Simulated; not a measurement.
Take the following structure.

```xyz
2
Lattice="2.8390 0.0000 0.0000 0.0000 2.8390 0.0000 0.0000 0.0000 2.8390" Properties=species:S:1:pos:R:3 pbc="T T T"
Fe    0.0000    0.0000    0.0000
Co    1.4195    1.4195    1.4195
```

**Before looking at a picture, describe the arrangement of atoms.**

The material is FeCo. The lattice is primitive cubic and the space group Pm-3m (No. 221). Its structure type: caesium chloride (CsCl, B2) type. Content of the cell: 1 Fe, 1 Co (Z = 1). The neighbours of Fe are eight Co in a cubic arrangement at 2.46 Å. Co is coordinated by eight Fe in a cubic arrangement at 2.46 Å. Some metal-metal contacts may not be counted. The bonds build a three-dimensional framework.

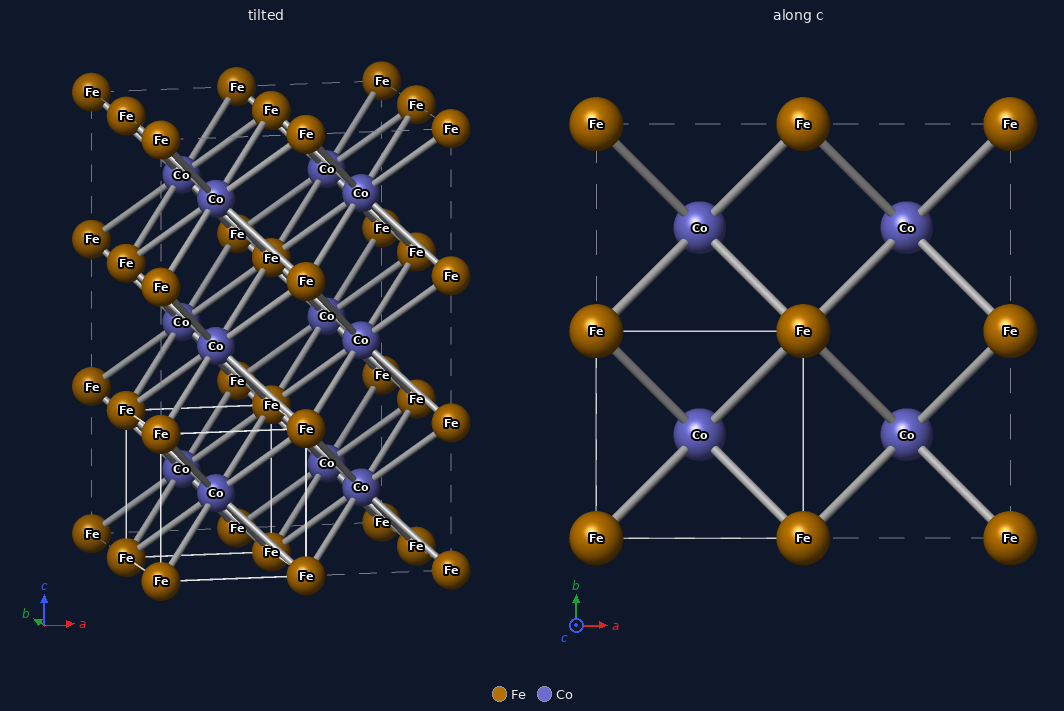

Ball-and-stick drawing of the structure, looking slightly off an axis and along the c axis. The solid frame is a single conventional unit cell within a 2×2×3 block. Colours: iron orange, cobalt blue.

The initial geometry was a structure listed in the Materials Project. Earlier steps of the study may have refined or changed the cell and positions. It was set up as input for a calculation with the program.

The BLYP single point behind this (2 atoms in its input) lasted 0.42 s of wall time on one thread (processor not recorded). Launch command: `dft run input.yaml --threads 1 --pin off --max-ram 1331MiB --backend cpu --events-out ev --progress --plain --runs-dir out`. The program was a development build.
